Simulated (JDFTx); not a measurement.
# SnSe2: 7 runs along one coordinate

System: SnSe2 (3 atoms in the cell).
Method: Kohn-Sham DFT of a periodic cell, PBEsol, PseudoDojo-SR-PBEsol-0.4.1-standard, no spin polarisation (JDFTx 1.7.0 (patched build)).

The 7 runs differ only in the geometry, by an even scaling of the cell at fixed fractional positions. The structure derives from an entry of the Crystallography Open Database.

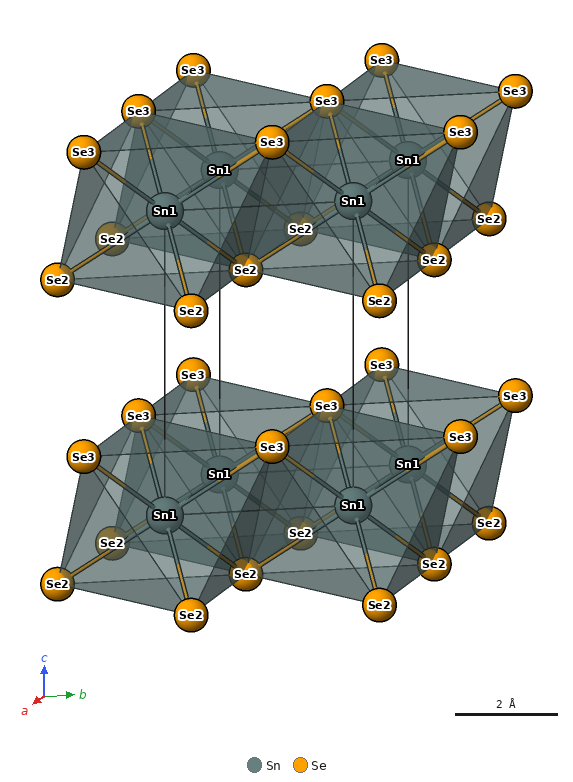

Figure 1. The structure of run 4 (polyhedral view of the cell of the calculation, seen slightly off an axis; polyhedra are completed across the faces of the cell; atoms are numbered from 1 in the order of the input). An atom can appear more than once, as a periodic image.

**Input of run 4**
```
lattice \
    7.2017462609    -3.6008731305     0.0000000000 \
    0.0000000000     6.2368952135     0.0000000000 \
    0.0000000000     0.0000000000    11.5953595007
coords-type Lattice
ion Sn     0.0000000000     0.0000000000     0.0000000000 1
ion Se     0.6666666667     0.3333333333     0.7510000000 1
ion Se     0.3333333333     0.6666666667     0.2490000000 1

ion-species pseudo/Sn.upf
ion-species pseudo/Se.upf
elec-cutoff 43 344
elec-ex-corr gga-PBEsol
kpoint-folding 8 8 5
elec-smearing Fermi 0.0018374661
elec-n-bands 31
electronic-SCF nIterations 100 energyDiffThreshold 1e-09
electronic-minimize nIterations 30 energyDiffThreshold 1e-7
forces-output-coords Cartesian

dump-name run.$VAR
dump End Ecomponents EigStats BandEigs Kpoints Forces Stress ElecDensity Dtot KEdensity
```

Command:
```bash
jdftx -c 1 -i SnSe2.in -o SnSe2.out
```

Run 2 differs from it as follows:
```diff
-    7.2017462609    -3.6008731305     0.0000000000 \
-    0.0000000000     6.2368952135     0.0000000000 \
-    0.0000000000     0.0000000000    11.5953595007
+    7.1044134340    -3.5522067171     0.0000000000 \
+    0.0000000000     6.1526025128     0.0000000000 \
+    0.0000000000     0.0000000000    11.4386462427
```

**Results, with one run withheld**

```csv
run,volume per atom (Å³),"free energy per atom, from the lowest run given (meV)",pressure (GPa),gap on the mesh (eV)
1,24.182,59.73,8.23,0.78
2,24.697,?,?,?
3,25.212,19.68,4.36,0.74
4,25.726,8.32,2.73,0.72
5,26.241,1.94,1.26,0.69
6,26.755,0.00,−0.05,0.67
7,27.270,2.05,−1.22,0.64
```

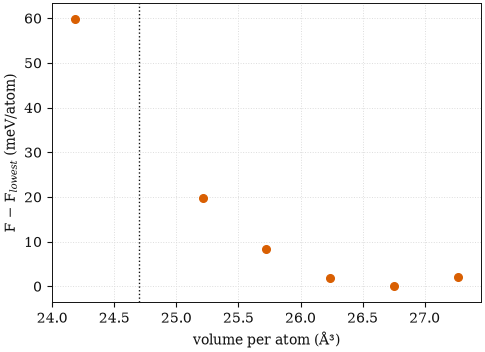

Figure 2. Free energy per atom of the runs given; the dotted line marks run 2.

Fit the runs given and predict run 2.

A cubic polynomial in V^(−2/3) (the Birch–Murnaghan form), fitted to the 6 runs given, misses them by at most 0.01 meV per atom. With x = V^(−2/3) − 0.11434 Å⁻², it reads F = 6.1444 + 4924.9 x + 9.939e+05 x² + 3.0055e+06 x³ (meV per atom). At run 2 it gives 36.60 meV per atom, and the run itself gives 36.60. The slope of the fit gives a pressure −dF/dV of 6.19 GPa there, and the run prints 6.19 GPa. The fit has its minimum at 26.739 Å³ per atom, where V d²F/dV² gives 64.7 GPa. Cell shape and fractional positions are held, so this is the stiffness under even scaling; the relaxed bulk modulus wasn't computed and can be far lower in a crystal of layers, chains or molecules like this one. The gap on the mesh goes, without turning, from 0.78 eV in run 1 to 0.64 eV in run 7; run 2 has 0.76 eV. These are gaps of this functional on this mesh, which can miss the band edges; they aren't the measured gap.

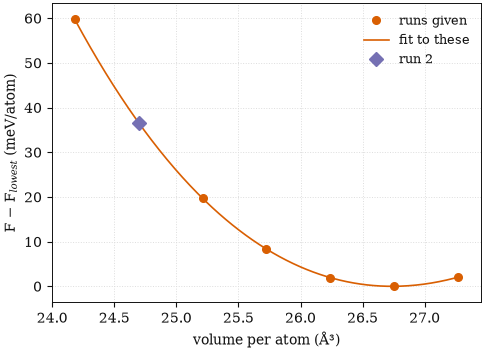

Figure 3. The fit and the withheld run.

**Some lines of the output (run 2)**
```
[...]
unit cell volume = 499.99
     Etot =     -290.5452190916675477
        F =     -290.5452201020772236
	HOMO-LUMO gap: +0.027986
	Optical gap  : +0.042112 at state 0 ( [ +0.000000 +0.000000 +0.000000 ] spin 0 )
```

Timing: 7 timed runs behind this (PBEsol equation of state; inputs of 3 atoms) took 5.2 to 6.2 min of wall time each (median 5.7 min), on one thread of AMD EPYC 7R43 (Zen 3). The hosts were shared with other jobs, which can slow a run.
